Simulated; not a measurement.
Run report: AlRu, single-point calculation

System: AlRu (2 atoms in the cell).
Method: DFT PBE, scalar-relativistic, plane waves, PAW, no spin polarisation.

The structure derives from an entry of the Crystallography Open Database. It belongs to a series of runs on one base structure; here: all Al atoms moved +0.025 Å, as atom 1 along Cartesian [0 1 0]. Figures and captions count atoms from 1; the log counts them from 0 in places.

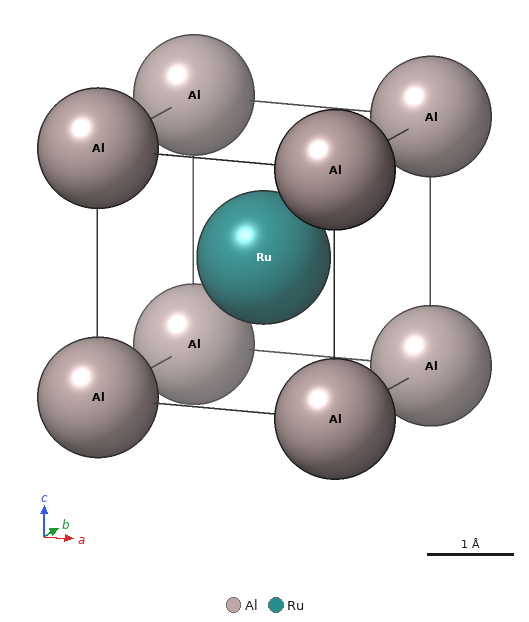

Figure 1. The input geometry (spheres-only view of the cell of the calculation, seen slightly off an axis). An atom can appear more than once, as a periodic image.

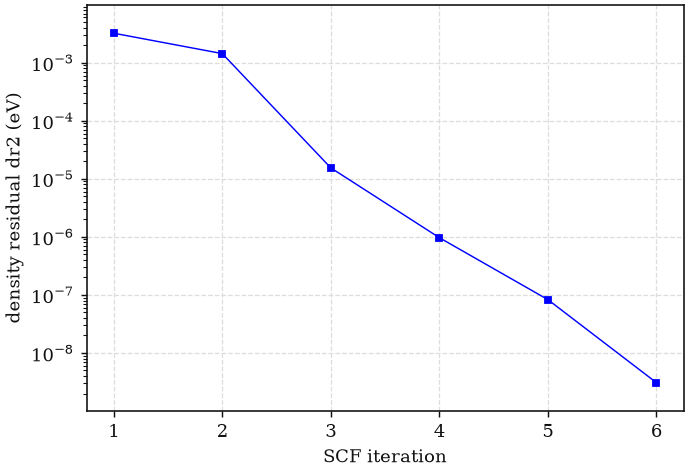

Figure 2. Convergence of the self-consistent field: density residual dr2 against the SCF iteration. The residual falls at every step.

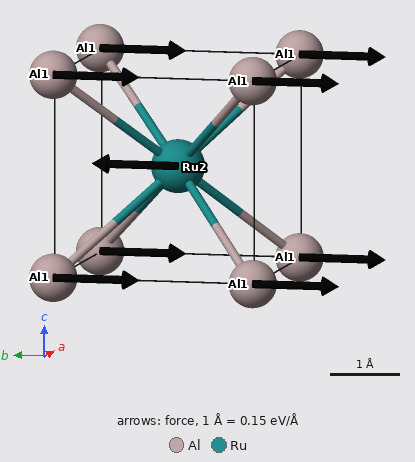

Figure 3. Forces on the atoms as black arrows (ball-and-stick view of the cell of the calculation, seen at an oblique angle; atoms are numbered from 1 in the order of the input). The largest act on Ru2 (0.19 eV/Å); Al1 (0.19 eV/Å). The geometry is not a stationary point of this energy.

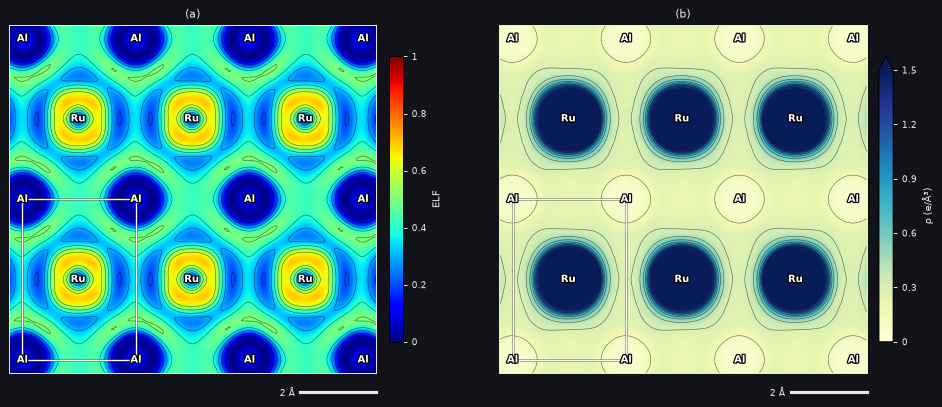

Figure 4. (a) ELF; (b) valence pseudo-density on the (110) plane of the conventional cell. Atoms in the plane: Al and Ru. Al–Ru (2.61 Å): ρ at the midpoint is about 0.35 e/Å³; the ELF is about 0.35 at the midpoint; no localised pair between them. Away from the nuclei the density in this plane falls to 0.21 e/Å³ at its lowest. The strong features right at Ru lie inside the PAW spheres (semicore, d or f shells) and say nothing about bonding. The plotted fields are those of the smooth pseudo-waves, so they aren't physical inside the PAW spheres.

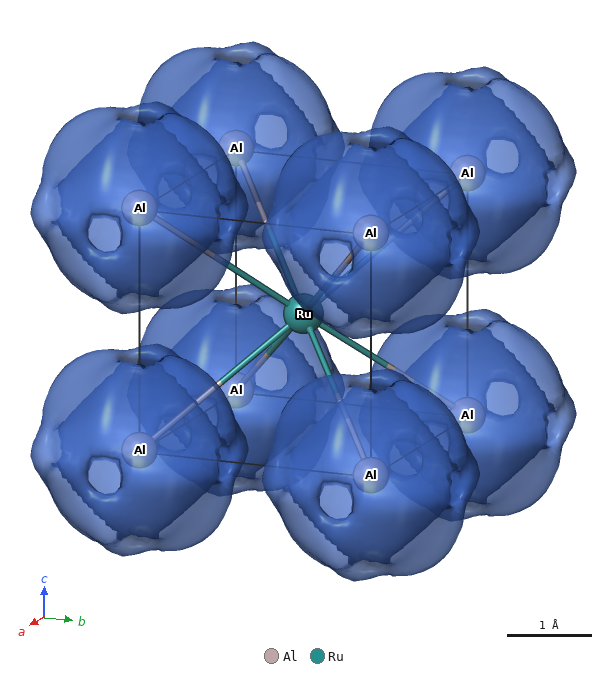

Figure 5. Isosurface of the ELF at 0.45 (blue), seen slightly off an axis. Core shells and regions of very low density are left out. Sticks mark near contacts. The outline is the cell set on symmetry axes. Along the contacts the grid gives the following. Al–Ru (2.58 Å): the ELF is about 0.40 at the midpoint (no shared electron pair).

These pictures come from the run below.

### The input
```yaml
crystal:
  lattice:
    - [2.9916, 0.0, 0.0]
    - [0.0, 2.9916, 0.0]
    - [0.0, 0.0, 2.9916]
  atoms:
    - { symbol: Al, position: [0.0, 0.0083567322, 0.0] }
    - { symbol: Ru, position: [0.5, 0.5, 0.5] }
basis:
  ecutwfc: 420
kpoints:
  mp_grid: { grid: [16, 16, 16] }
hamiltonian:
  xc: pbe
scf:
  occupations: { method: gaussian, width: 0.15 }
output:
  forces: true
  stress: true
  eigenvalues: true
  write_density: true
  write_potential: true
  elf: true
  volumetric_format: npy
```

Command:
```bash
dft run input.yaml --threads 1 --pin off --max-ram 2560MiB --backend cpu --events-out ev --progress --plain --runs-dir out
```

### Log
```
Engine: dft, x86_64-unknown-linux-gnu
Pseudopotentials: kind: paw
Pseudopotential: Al, paw, valence charge 3, recommended cutoff 420 eV (normal), Al.paw
Pseudopotential: Ru, paw, valence charge 16, recommended cutoff 420 eV (normal), Ru.paw
Functional definition: PBE
  parameter kappa = 0.804
  parameter beta = 0.06672455060314922
  exchange = pbe_x(kappa = kappa, mu = beta*pi^2/3)
  correlation = pbe_c(beta = beta)
Crystal: 2 atoms, lattice volume = 26.774 Å³
Basis set: ecut = 420 eV, 485 PW (Γ), exchange–correlation on 40×40×40 points (8 copies of the dense FFT grid, shifted against one another)
Bands: 14, of which v1, the nominal top of the filled ones, is band 10 counted from 1 (9 counted from 0)
Symmetry: 8 space group operations
Space group: P4mm (ITA 99), of the structure as read, at distance tolerance 3.0e-5 Å
k-points: 405 of 4096 (time reversal used)
Non-local potential: Al, projectors of the file, l = 0: 2, l = 1: 2, l = 2: 1
Non-local potential: Ru, projectors of the file, l = 0: 3, l = 1: 2, l = 2: 2, l = 3: 1
PAW form: soft (Blöchl's): semilocal exchange-correlation on the pseudo side does not see the compensation charge
PAW one-centre angular grid: Al, 110 points (default); XC on 64 Gauss nodes
PAW one-centre angular grid: Ru, 590 points (default); XC on 64 Gauss nodes
Initial density: superposition of atomic densities (neutral atoms: chi_scale 0, normalization atom), corrected by the library's trained network
Initial wavefunctions: pseudopotential atomic-orbital guess
Functional: x = pbe(κ = 0.804, μ = 0.2195149727645171), c = pbe(β = 0.06672455060314922)
SCF iter   1: F=—  HF=-6417.471430 eV  |F-HF|=—  |Δ(HF+E_count)|=         —  Δρ=3.19e-3  dr2=3.21e-3  ethr=1.77e-3  ⟨swp⟩=5.0  Hψ=27569  notcnv=0
preconditioner: auto → none  [metal: Δε(μ)=0.010 eV  Ē_g=8.860 eV  σ=0.150 eV  W_gap=0.04  n_scr=6 (ndim 8)  ℏωp=23.8 eV  f_vac=0.000  D(μ)=1.68/eV (n_scr^D=18)  sad-step TF]
SCF iter   2: F=—  HF=-6417.471099 eV  |F-HF|=—  |Δ(HF+E_count)|=   3.31e-4  Δρ=2.00e-3  dr2=1.43e-3  ethr=1.69e-5  ⟨swp⟩=2.4  Hψ=10122  notcnv=0
SCF iter   3: F=—  HF=-6417.470824 eV  |F-HF|=—  |Δ(HF+E_count)|=   2.75e-4  Δρ=2.92e-4  dr2=1.54e-5  ethr=7.53e-6  ⟨swp⟩=2.1  Hψ=7227  notcnv=0
SCF iter   4: F=—  HF=-6417.470726 eV  |F-HF|=—  |Δ(HF+E_count)|=   9.84e-5  Δρ=9.36e-5  dr2=9.67e-7  ethr=8.09e-8  ⟨swp⟩=2.1  Hψ=7513  notcnv=0
iter 5 did not close the SCF: its close was put off for the readings that it lacked (scf_convergence_deferred on its scf_iter line)
SCF iter   5: F=-6417.470726 eV  HF=-6417.470726 eV  |F-HF|=6.39e-8  |Δ(HF+E_count)|=   3.01e-9  Δρ=1.96e-5  dr2=8.29e-8  ethr=5.09e-9  ⟨swp⟩=2.5  Hψ=9259  notcnv=0
SCF iter   6: F=-6417.470726 eV  HF=-6417.470726 eV  |F-HF|=1.75e-9  |Δ(HF+E_count)|=   3.06e-8  Δρ=5.02e-6  dr2=3.08e-9  ethr=4.36e-10  ⟨swp⟩=5.6  Hψ=32308  notcnv=0
SCF 1 converged in 6 iterations: F = -6417.470726 eV  dr2 = 3.08e-9
  greatest PAW one-centre occupation: 0.998 electrons in one spin orbital (limit 2), on the Ru atom at site 1 (counted from 0), in its partial waves of l = 0
SCF converged after 6 iterations
Free energy (F): -6417.470726 eV
Harris-Foulkes:  -6417.470726 eV  (|F-HF|=1.75e-9)
Internal energy: -6417.451697 eV  (E = F + TS)
E sigma→0 (E₀):  -6417.461211 eV
Entropy (-TS):   -0.019029 eV (-9.514 meV/atom)
Fermi energy:    16.131732 eV
--- Per-component energies (eV) ---
  E_band       = -119.778683
  E_kinetic    = 543.338439
  E_local      = -1798.203432  (includes V_loc(G=0)·N_el)
  E_nonlocal   = 354.655027
  E_hartree    = 639.050702
  E_xc         = -232.262259
  E_vxc        = -270.774007  (∫ρ·V_xc dr)
  E_paw        = -3929.240010  (= ΣΔE_a)
  E_vpaw       = -226.897052  (= ΣTr[D̂ρ^β])
  E_aug_tail   = -0.000174  (compensation charges beyond the density's cutoff)
  E_ewald      = -1994.789990
  E_smearing   = -0.019029  (= −TS)
  E_closure    = -0.000000  (closes the sum)
  Σ components = -6417.470726   (vs F -6417.470726, Δ=0.00e0)
--- Forces (eV/Å), atoms counted from 1 ---
  atom   1  Al     0.00000000    -0.19447660     0.00000000
  atom   2  Ru     0.00000000     0.19452549     0.00000000
  max |Σ_I F_I| component: 4.89e-5 eV/Å
--- Stress (GPa, compression-positive) ---
        2.693080       0.000000       0.000000
        0.000000       2.643677       0.000000
        0.000000       0.000000       2.693080
  P = ⅓ Tr σ = 2.6766 GPa (26.766 kbar)
--- Band table (eV; the first three rows and the last of 405) ---
  k-point 0: bands = ["-55.6780", "-25.6297", "-25.6297", "-25.6296", "6.4562", "12.5485", "12.5490", "16.2946", "16.2953", "16.2953", "22.1998", "22.1998", "22.2006", "27.0478"]
  k-point 1: bands = ["-55.6774", "-25.6378", "-25.6290", "-25.6289", "6.5312", "12.5752", "12.5756", "16.1991", "16.2001", "16.3048", "21.8180", "22.3517", "22.3540", "26.8770"]
  k-point 2: bands = ["-55.6757", "-25.6607", "-25.6271", "-25.6270", "6.7535", "12.6395", "12.6523", "15.9475", "15.9486", "16.3314", "20.9619", "22.7735", "22.7756", "26.4172"]
  k-point 404: bands = ["-55.6319", "-25.7899", "-25.7899", "-25.7898", "11.4870", "11.4882", "11.4882", "17.7448", "17.7449", "18.6994", "20.2450", "20.2450", "20.2473", "24.6525"]
```

### Summary

```json
{"quantity": "outcome", "value": "converged"}
{"quantity": "space group (tolerance 0.01 Å)", "value": "P4mm (99)"}
{"quantity": "electrons treated", "value": "19"}
{"quantity": "free energy", "value": "−6417.4707 eV"}
{"quantity": "Fermi energy", "value": "16.132 eV"}
{"quantity": "gap on the k-point mesh", "value": "none (metallic)"}
{"quantity": "pressure", "value": "2.68 GPa"}
{"quantity": "largest force (length of the vector)", "value": "0.195 eV/Å"}
{"quantity": "hardware", "value": "1 thread of Intel Xeon (Sapphire Rapids), 32 GiB of memory available, shared host"}
{"quantity": "wall time", "value": "9.7 s"}
{"quantity": "peak memory", "value": "0.49 GiB"}
```
